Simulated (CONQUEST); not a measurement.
# ZnGeP₂: 7 runs along one coordinate

System: ZnGeP₂ (I-42d, 16 atoms in the cell).
Method: Kohn-Sham DFT of a periodic cell, LDA, PseudoDojo NC LDA, no spin polarisation (CONQUEST 1.3).

The 7 runs differ only in the geometry, by an even scaling of the cell at fixed fractional positions. The structure derives from an entry of the Crystallography Open Database.

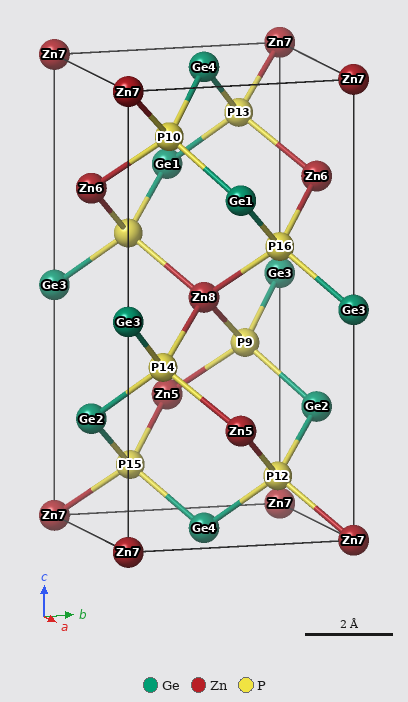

Figure 1. The structure of run 4 (ball-and-stick view of the cell of the calculation, seen slightly off an axis; atoms are numbered from 1 in the order of the input).

## Input of run 4
```
IO.Title ZnGeP2
IO.Coordinates coords.dat
IO.FractionalAtomicCoords T
IO.Iprint 2
IO.Iprint_init 1
General.NumberOfSpecies 3
General.PseudopotentialType hamann
AtomMove.TypeOfRun static
AtomMove.FullStress T
Grid.PointsAlongX 60
Grid.PointsAlongY 60
Grid.PointsAlongZ 108
DM.SolutionMethod diagon
Diag.MPMesh T
Diag.GammaCentred T
Diag.MPMeshX 4
Diag.MPMeshY 4
Diag.MPMeshZ 2
Diag.kT 0.00183747
minE.SCTolerance 1e-6
SC.MaxIters 100
IO.AtomChargeOutput T
%block ChemicalSpeciesLabel
1 72.610 Ge
2 65.390 Zn
3 30.970 P
%endblock
```

Command:
```bash
OMP_NUM_THREADS=1 Conquest
```

Lattice vectors (Å) and fractional positions of run 4:
```
   5.460000    0.000000    0.000000
   0.000000    5.460000    0.000000
   0.000000    0.000000   10.760000
Ge  0.000000  0.500000  0.750000
Ge  0.500000  0.000000  0.250000
Ge  0.000000  0.000000  0.500000
Ge  0.500000  0.500000  0.000000
Zn  0.000000  0.500000  0.250000
Zn  0.500000  0.000000  0.750000
Zn  0.000000  0.000000  0.000000
Zn  0.500000  0.500000  0.500000
P   0.250000  0.764000  0.375000
P   0.750000  0.264000  0.875000
P   0.236000  0.250000  0.625000
P   0.736000  0.750000  0.125000
P   0.250000  0.736000  0.875000
P   0.750000  0.236000  0.375000
P   0.264000  0.250000  0.125000
P   0.764000  0.750000  0.625000
```

Run 6 has the same physical settings and fractional positions; its lattice vectors (Å) are:
```
   5.531850    0.000000    0.000000
   0.000000    5.531850    0.000000
   0.000000    0.000000   10.901595
```

## Results, with one run withheld

| run | volume per atom (Å³) | free energy per atom, from the lowest run given (meV) | pressure (GPa) | gap on the mesh (eV) |
| --- | --- | --- | --- | --- |
| 1 | 18.845 | 8.88 | 3.82 | 1.21 |
| 2 | 19.246 | 1.89 | 1.76 | 1.24 |
| 3 | 19.647 | 0.00 | −0.21 | 1.26 |
| 4 | 20.048 | 2.53 | −1.73 | 1.27 |
| 5 | 20.449 | 8.88 | −3.29 | 1.21 |
| 6 | 20.850 | ? | ? | ? |
| 7 | 21.251 | 31.85 | −5.71 | 0.94 |

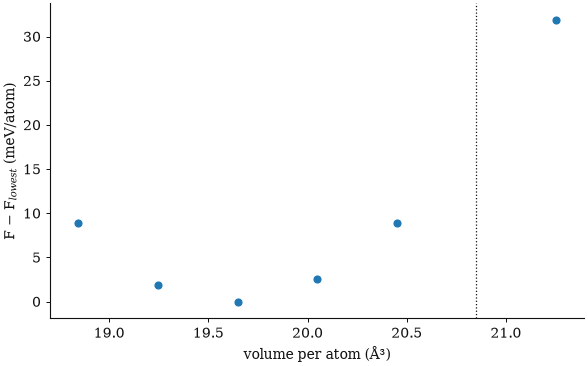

Figure 2. Free energy per atom of the runs given; the dotted line marks run 6.

What should run 6 give?

A cubic polynomial in V^(−2/3) (the Birch–Murnaghan form), fitted to the 6 runs given, misses them by at most 0.04 meV per atom. With x = V^(−2/3) − 0.13623 Å⁻², it reads F = 0.99142 − 1604.6 x + 6.2926e+05 x² + 2.0637e+06 x³ (meV per atom). At run 6 it gives 18.84 meV per atom, and the run itself gives 18.88. The slope of the fit gives a pressure −dF/dV of −4.60 GPa there, and the run prints −4.64 GPa. The fit has its minimum at 19.614 Å³ per atom, where V d²F/dV² gives 87.5 GPa. Cell shape and fractional positions are held, so this is the stiffness under even scaling; the relaxed bulk modulus wasn't computed. The gap on the mesh lies between 0.94 eV (run 7) and 1.27 eV (run 4); run 6 has 1.09 eV. These are gaps of this functional on this mesh, which can miss the band edges; they aren't the measured gap.

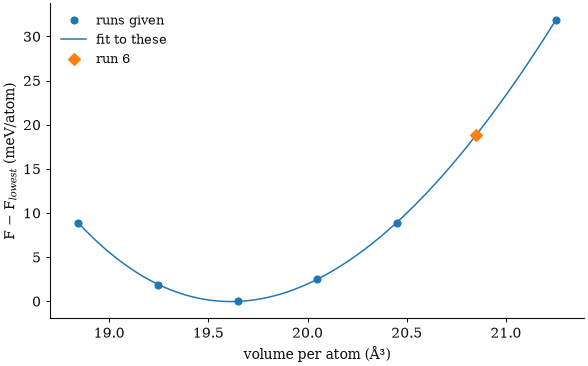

Figure 3. The fit and the withheld run.

## Some lines of the output (run 6)
```
[...]
      Using Fermi-Dirac smearing
          DFT Total Energy                 :     -1248.059270785285207 Ha
          DFT Total Energy                 :     -1248.186881047457518 Ha
          DFT Total Energy                 :     -1248.193248450201281 Ha
          DFT Total Energy                 :     -1248.193185940606327 Ha
          DFT Total Energy                 :     -1248.193591164391819 Ha
          DFT Total Energy                 :     -1248.193592383534678 Ha
          DFT Total Energy                 :     -1248.193592422642269 Ha
      |* DFT total energy        =     -1248.193592422642269 Ha
    force: Average pressure:     -4.63832508 GPa
```

Notes: With a small basis of atomic orbitals these values can differ much from converged plane-wave results.

Cost: 7 timed runs behind this (LDA equation of state) took 2.1 to 2.6 min of wall time each (median 2.3 min), on one thread of Intel Xeon Platinum 8488C (Sapphire Rapids). The hosts were shared with other jobs.
